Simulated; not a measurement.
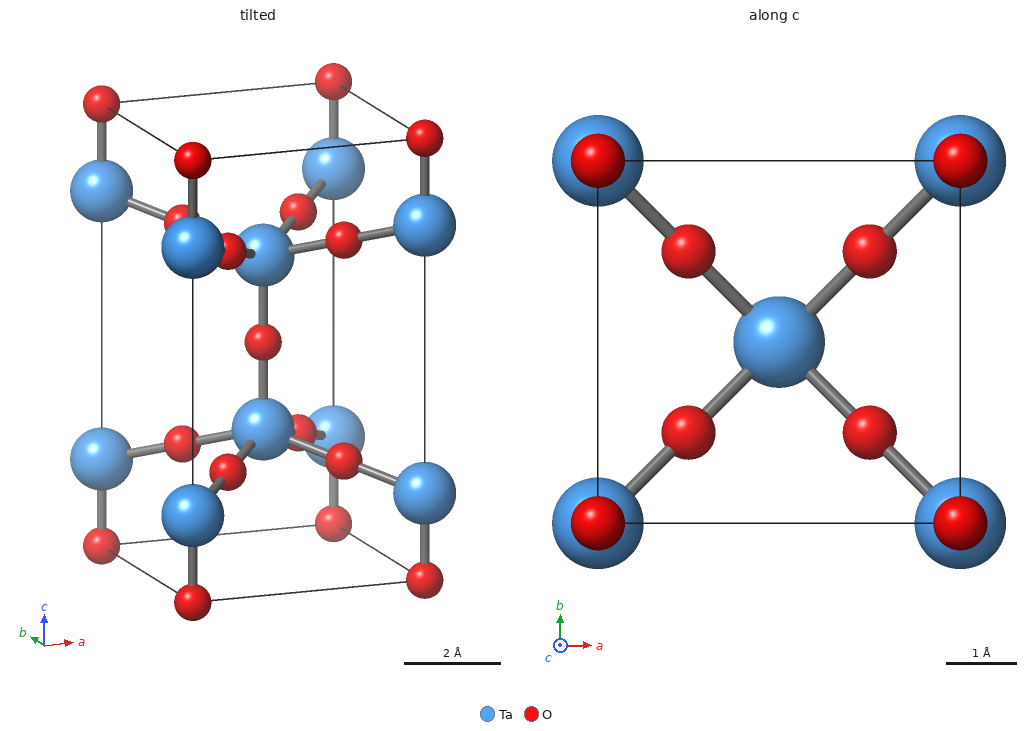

This ball-and-stick model is shown slightly off an axis and along the c axis. Atoms at the boundary of the conventional unit cell (the box) are drawn once for each face, edge or corner they touch. Cell: a = 5.24 Å, b = 5.24 Å, c = 9.58 Å, α = 90.00°, β = 90.00°, γ = 90.00°.

The structure comes from a structure listed in the Materials Project. Earlier steps of the study, as a rule a relaxation of our own, may have changed the cell and positions, so they can lie some per cent off the listed ones. An electronic-structure calculation with the program was run on it.

### What is this?

The structure is one of Ta₂O₅. It belongs to space group I4/mmm (No. 139) and has a body-centred tetragonal lattice. Cell content 4 Ta, 10 O; Z = 2. Ta bonds to five O at about 1.9 Å. Each O atom is coordinated by two Ta in a linear arrangement at about 1.9 Å. The bonds build a three-dimensional framework.

Theory: DFT PBEsol, scalar-relativistic, plane waves, PAW. Numerical settings: a cutoff energy of 420 eV, k-points about 0.21 Å⁻¹ apart, Gaussian smearing of 0.02 eV, no spin polarisation.

### Does it come out as a metal, or with a gap?

A semiconductor at this level, with a gap of 1.64 eV, direct.

### What net charge does each kind of atom have (Bader)?

Ta +2.88 e; O -1.15 e.

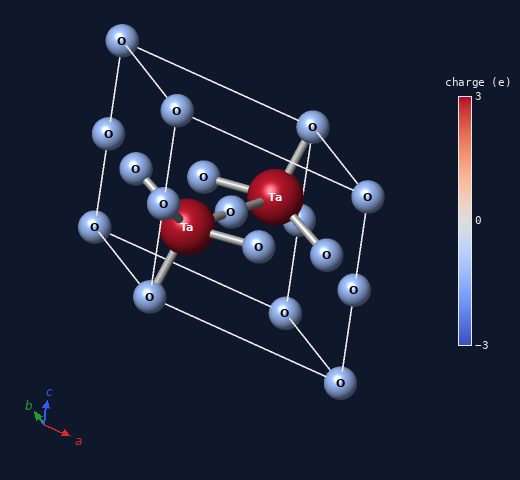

The atoms coloured by those charges. The run's cell of 7 atoms is drawn in a reduced setting, so axes and origin can differ from the first picture.

### Has the structure come to rest?

Yes. All forces vanish to within 0.01 eV/Å. The pressure is 0.0 GPa, close to zero.

Run time: the PBEsol single point behind this (7 atoms in its input) took 72 s (wall time) on 2 threads of Arm Neoverse V1, with a peak memory of 0.79 GiB. Launch command: `dft run input.yaml --threads 2 --pin off --max-ram 5120MiB --backend cpu --events-out ev --progress --plain --runs-dir out`. The host was shared with other jobs. The program was a development build.
